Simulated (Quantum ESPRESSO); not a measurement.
**Energy of CoSi along an even scaling of the cell**

System: CoSi (P2₁3, 8 atoms in the cell).
Method: Kohn-Sham DFT of a periodic cell, SOGGA, PseudoDojo 0.4.1 SR PBE standard, spin-polarised (Quantum ESPRESSO 7.5).

The 7 runs differ only in the geometry, by an even scaling of the cell at fixed fractional positions. The structure derives from an entry of the Crystallography Open Database.

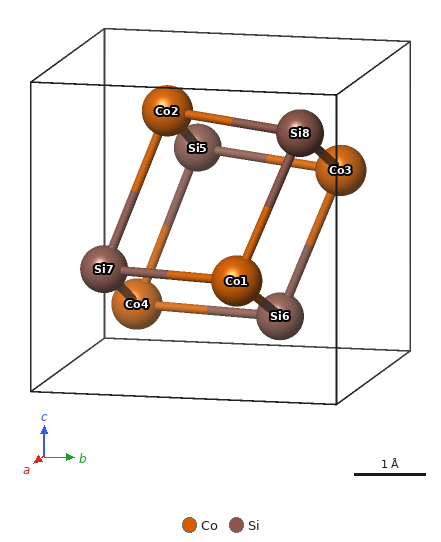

Figure 1. The structure of run 4 (ball-and-stick view of the cell of the calculation, seen slightly off an axis; atoms are numbered from 1 in the order of the input).

### Input of run 4
```
&CONTROL
  calculation = 'scf'
  prefix = 'pwscf'
  outdir = './tmp'
  pseudo_dir = './pseudo'
  tprnfor = .true.
  tstress = .true.
  disk_io = 'nowf'
/
&SYSTEM
  ibrav = 0
  nat = 8
  ntyp = 2
  ecutwfc = 96
  nbnd = 58
  input_dft = 'XC-000I-000I-150L-130L-000I-000I'
  occupations = 'smearing'
  smearing = 'fd'
  degauss = 0.00367493
  nspin = 2
  starting_magnetization(1) = 0.1176
  starting_magnetization(2) = 0
/
&ELECTRONS
  conv_thr = 1.6d-09
  electron_maxstep = 120
  mixing_beta = 0.3
/
ATOMIC_SPECIES
Co    58.9332 Co.upf
Si    28.0850 Si.upf
CELL_PARAMETERS angstrom
   4.4380000000    0.0000000000    0.0000000000
   0.0000000000    4.4380000000    0.0000000000
   0.0000000000    0.0000000000    4.4380000000
ATOMIC_POSITIONS crystal
Co     0.8600000000    0.6400000000    0.3600000000
Co     0.6400000000    0.3600000000    0.8600000000
Co     0.3600000000    0.8600000000    0.6400000000
Co     0.1400000000    0.1400000000    0.1400000000
Si     0.1570000000    0.3430000000    0.6570000000
Si     0.3430000000    0.6570000000    0.1570000000
Si     0.6570000000    0.1570000000    0.3430000000
Si     0.8430000000    0.8430000000    0.8430000000
K_POINTS automatic
3 3 3 0 0 0
```

Command:
```bash
OMP_NUM_THREADS=1 pw.x -in pw.in > pw.out
```

Run 6 differs from it as follows:
```diff
-   4.4380000000    0.0000000000    0.0000000000
-   0.0000000000    4.4380000000    0.0000000000
-   0.0000000000    0.0000000000    4.4380000000
+   4.4964014342    0.0000000000    0.0000000000
+   0.0000000000    4.4964014342    0.0000000000
+   0.0000000000    0.0000000000    4.4964014342
```

### Results, with one run withheld

| run | volume per atom (Å³) | free energy per atom, from the lowest run given (meV) | pressure (GPa) |
| --- | --- | --- | --- |
| 1 | 10.271 | 5.21 | 6.66 |
| 2 | 10.489 | 0.00 | 1.01 |
| 3 | 10.708 | 2.07 | −4.03 |
| 4 | 10.926 | 10.64 | −8.53 |
| 5 | 11.145 | 25.01 | −12.54 |
| 6 | 11.363 | ? | ? |
| 7 | 11.582 | 68.70 | −19.31 |

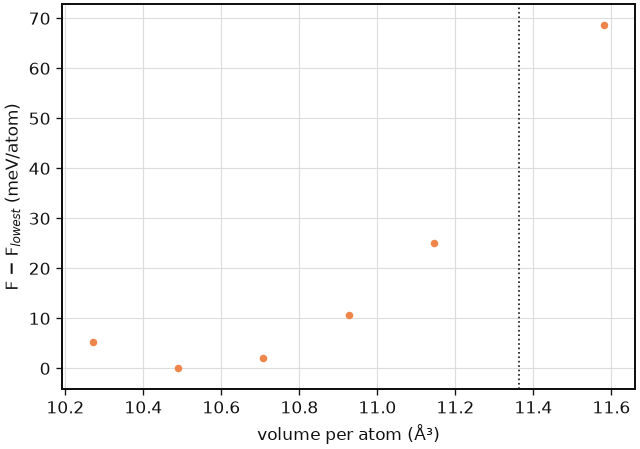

Figure 2. Free energy per atom of the runs given; the dotted line marks run 6.

What should run 6 give?

A cubic polynomial in V^(−2/3) (the Birch–Murnaghan form), fitted to the 6 runs given, misses them by at most 0.02 meV per atom. With x = V^(−2/3) − 0.20417 Å⁻², it reads F = 6.5082 − 3362.8 x + 4.2291e+05 x² + 5.5367e+05 x³ (meV per atom). At run 6 it gives 44.51 meV per atom, and the run itself gives 44.55. The slope of the fit gives a pressure −dF/dV of −16.07 GPa there, and the run prints −16.11 GPa. The fit has its minimum at 10.533 Å³ per atom, where V d²F/dV² gives 252 GPa. Cell shape and fractional positions are held, so this is the stiffness under even scaling; the relaxed bulk modulus wasn't computed.

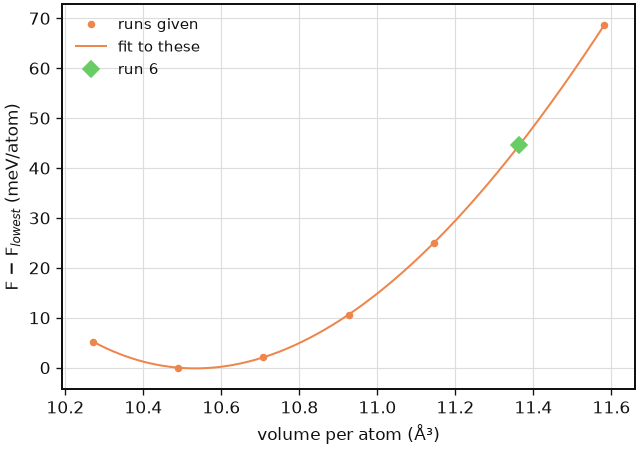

Figure 3. The fit and the withheld run.

### Some lines of the output (run 6)
```
[...]
     total energy              =   -1255.43096946 Ry
     total energy              =   -1255.43302522 Ry
     total energy              =   -1255.43501999 Ry
     total energy              =   -1255.43505964 Ry
     total energy              =   -1255.43521825 Ry
     total energy              =   -1255.43524897 Ry
     total energy              =   -1255.43525299 Ry
     total energy              =   -1255.43525318 Ry
     total energy              =   -1255.43525324 Ry
     the Fermi energy is    16.0566 ev
!    total energy              =   -1255.43525326 Ry
     The total energy is F=E-TS. E is the sum of the following terms:
     Computing stress (Cartesian axis) and pressure
          total   stress  (Ry/bohr**3)                   (kbar)     P=     -161.07
```

Notes: Also noted for this run: potentials made for another functional; SOGGA exchange with the correlation of PBE. Points of doubt noted for this run: coarse mesh; potentials made for another functional; sogga exchange with the correlation of pbe.

Run times: 7 timed runs behind this (SOGGA single point; inputs of 8 atoms) took 1.9 to 2.4 min of wall time each (median 2.2 min), on one thread of Arm Neoverse V1. The hosts were shared with other jobs.
